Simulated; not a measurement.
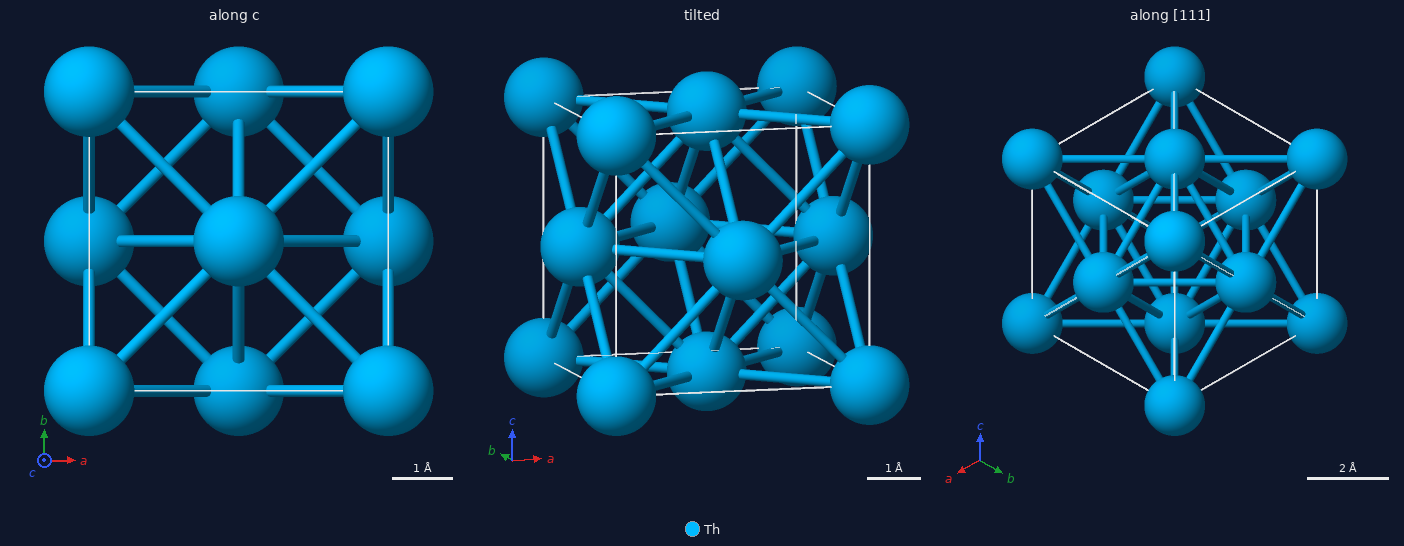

We look at a ball-and-stick model of the crystal along the c axis, slightly off an axis and along [111]. Lines trace the edges of the conventional unit cell.

The box has a = 5.00 Å, b = 5.00 Å, c = 5.00 Å, α = 90.00°, β = 90.00°, γ = 90.00°.

Q: How many atoms does the cell contain?

A: 4 (thorium), counting shared atoms by their share.

Q: Identify the Bravais lattice.

A: Face-centred cubic.

Q: Which textbook structure type do you recognise?

A: Face-centred cubic (Cu type).

The structure comes from a structure as deposited in the Crystallography Open Database. Earlier steps of the study may have refined or changed the cell and positions. The program was used for an electronic-structure calculation on it.

The run behind this took 0.99 s of wall time on 4 threads (processor not recorded). The program was a development build.
